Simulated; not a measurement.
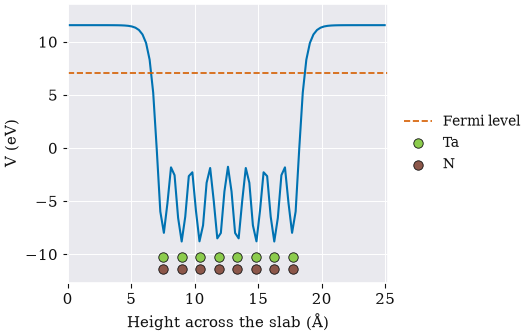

Write a caption with the findings.

Plane-averaged electrostatic potential energy of an electron across the slab; circles at the bottom mark the heights of the atoms. System: a (110) slab cut from TaN (P-6m2), unrelaxed, ended by TaN planes, 16 atoms in the cell. Method: DFT PBEsol, scalar-relativistic, plane waves, PAW, no spin polarisation, 12×7×1 k mesh, Gaussian smearing of 0.1 eV.

The work function is 4.50 eV, the same on both faces. The two vacuum levels agree, so the slab has no net dipole along its normal. The outermost atoms are 10.2 Å apart, which leaves 15.0 Å of vacuum in a cell 25.2 Å high.

The atoms aren't at rest in this cell (largest force 3.3 eV/Å), so the relaxed material can differ. Spin-orbit coupling is left out, which matters for Ta.

Time and hardware: the PBEsol single point behind this (16 atoms in its input) took 54 s on 2 threads of Intel Xeon Platinum 8488C (Sapphire Rapids), with a peak memory of 1 GiB. The host was shared with other jobs. The program was a development build.
